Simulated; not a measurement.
# Calculations on BN

Part 1: One mode

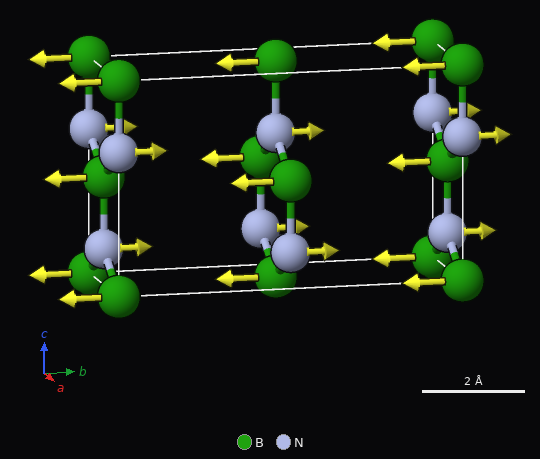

One vibrational mode of solid BN at the zone centre. The yellow arrows are the displacements of the atoms (eigenvector over the root of the mass), of arbitrary overall length and sign. Style: ball-and-stick. Shown: the conventional cell (4 times the calculation's cell), slightly off an axis. Lengths and directions refer to the drawn axes.

Level of theory: DFT r2SCAN, scalar-relativistic, plane waves, PAW.

Input
```yaml
crystal:
  lattice:
    - [0.0, 3.4779144105, 2.1645015786]
    - [1.2508554638, 0.0, 2.1645015786]
    - [1.2508554638, 3.4779144105, 0.0]
  atoms:
    - { symbol: B, position: [7.8185e-05, 7.8185e-05, 0.999921815] }
    - { symbol: "N", position: [0.666621805, 0.666621805, 0.333378195] }
basis:
  ecutwfc: 500
kpoints:
  mp_grid: { grid: [12, 12, 12] }
hamiltonian:
  xc: r2scan
scf:
  occupations: { method: fixed }
output:
  eigenvalues: true
phonons:
  method: dfpt
  dielectric: true
  rigid_motions: translations
  eigenvectors: true
```

Launched with:
```bash
dft run input.yaml --threads 1 --pin off --max-ram 3072MiB --backend cpu --events-out ev --progress --plain --runs-dir out
```

Frequencies are those without the non-analytic (LO–TO) term.

> What mode is this, and where does it lie in the spectrum?

This is the B₂ mode at 780 cm⁻¹, the lowest optical level, infrared- and Raman-active by symmetry. The B sublattice moves against the N sublattice, along b; the B–N bond lengths don't change to first order, so for these it is a bending, tilting or sliding motion; the kinetic energy is shared as B 56 %, N 44 %. Its infrared intensity is 1.7 (D/Å)²/amu.

Part 2: Softest mode

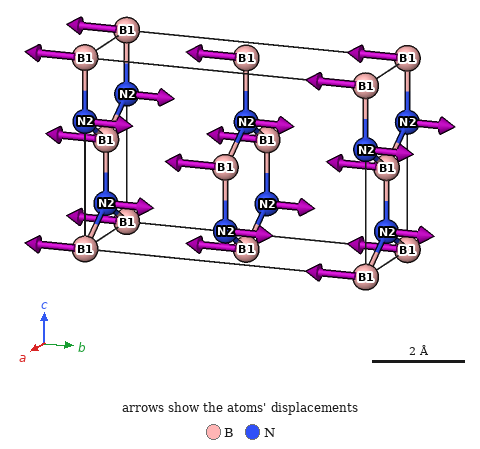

The lowest optical mode of solid BN, space group Fmm2 (No. 42), at the zone centre. The purple arrows are the displacements of the atoms (eigenvector over the root of the mass), of arbitrary overall length and sign. Style: ball-and-stick. Shown: the conventional cell (4 times the calculation's cell), slightly off an axis. Lengths and directions refer to the drawn axes.

All numbers below come from an electronic-structure code, DFT LDA, scalar-relativistic, plane waves, PAW.

The input:
```yaml
crystal:
  lattice:
    - [0.0, 3.2770124115, 2.1533103428]
    - [1.2451289835, 0.0, 2.1533103428]
    - [1.2451289835, 3.2770124115, 0.0]
  atoms:
    - { symbol: B, position: [0.0001258919, 0.0001258919, 0.9998741081] }
    - { symbol: "N", position: [0.6665740981, 0.6665740981, 0.3334259019] }
basis:
  ecutwfc: 420
kpoints:
  mp_grid: { grid: [12, 12, 12] }
hamiltonian:
  xc: lda
scf:
  occupations: { method: fixed }
output:
  eigenvalues: true
phonons:
  method: dfpt
  dielectric: true
  rigid_motions: translations
  eigenvectors: true
```

Command:
```bash
dft run input.yaml --threads 1 --pin off --max-ram 3072MiB --backend cpu --events-out ev --progress --plain --runs-dir out
```

Frequencies are those without the non-analytic (LO–TO) term.

### Is the structure stable against all modes at this point?

Yes: this softest mode has a real frequency, and so have all others here. That speaks for this wave vector alone: the rest of the zone isn't judged here. This is the B₂ mode at 763 cm⁻¹, the lowest optical level, infrared- and Raman-active by symmetry. The B sublattice moves against the N sublattice, along b; the B–N bond lengths don't change to first order, so for these it is a bending, tilting or sliding motion; the kinetic energy is shared as B 56 %, N 44 %. Its infrared intensity is 2 (D/Å)²/amu.

Part 3: Softest mode

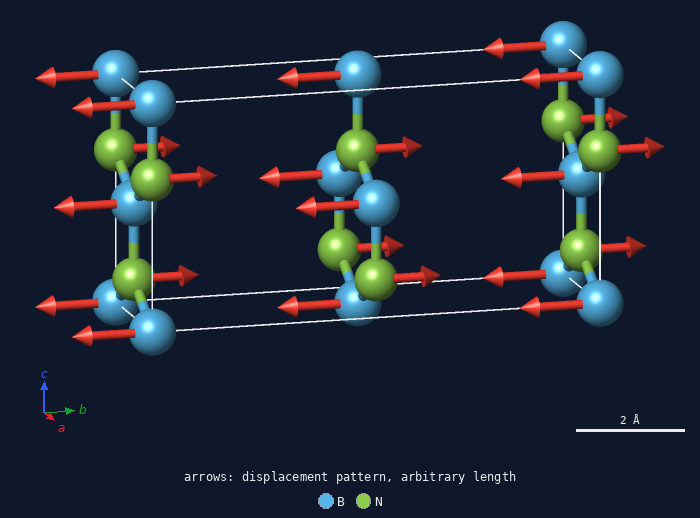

The lowest optical mode of crystalline BN, space group Fmm2 (No. 42), at the zone centre. Displacements are drawn as red arrows; their common scale and sign are arbitrary. A ball-and-stick model of the conventional cell (4 times the calculation's cell), seen slightly off an axis. Lengths and directions refer to the drawn axes.

All numbers below come from DFT PBE, scalar-relativistic, plane waves, PAW.

The input:
```yaml
crystal:
  lattice:
    - [0.0, 4.3064692998, 2.1754626848]
    - [1.2561058755, 0.0, 2.1754626848]
    - [1.2561058755, 4.3064692998, 0.0]
  atoms:
    - { symbol: B, position: [2.2954e-05, 2.2954e-05, 0.999977046] }
    - { symbol: "N", position: [0.666677036, 0.666677036, 0.333322964] }
basis:
  ecutwfc: 420
kpoints:
  mp_grid: { grid: [12, 12, 12] }
hamiltonian:
  xc: pbe
scf:
  occupations: { method: fixed }
output:
  eigenvalues: true
phonons:
  method: dfpt
  dielectric: true
  rigid_motions: translations
  eigenvectors: true
```

Launched with:
```bash
dft run input.yaml --threads 1 --pin off --max-ram 3072MiB --backend cpu --events-out ev --progress --plain --runs-dir out
```

Frequencies are those without the non-analytic (LO–TO) term.

Question: Is the structure stable against all modes at this point?

Answer: Yes: this softest mode has a real frequency, and so have all others here. That speaks for this wave vector alone: the rest of the zone isn't judged here. This is the B₂ mode at 23.3 THz, the lowest optical level, infrared- and Raman-active by symmetry. The B sublattice moves against the N sublattice, along b; the B–N bond lengths don't change to first order, so for these it is a bending, tilting or sliding motion; the kinetic energy is shared as B 56 %, N 44 %. Its infrared intensity is 0.82 (D/Å)²/amu.

Wall-clock times: LDA phonon run, 48 s; PBE phonon run, 65 s; r2SCAN phonon run, 3.4 min. They ran on one thread of AMD EPYC 9R45 (Zen 5). This isn't a like-for-like benchmark. The hosts were shared with other jobs. The program was a development build.
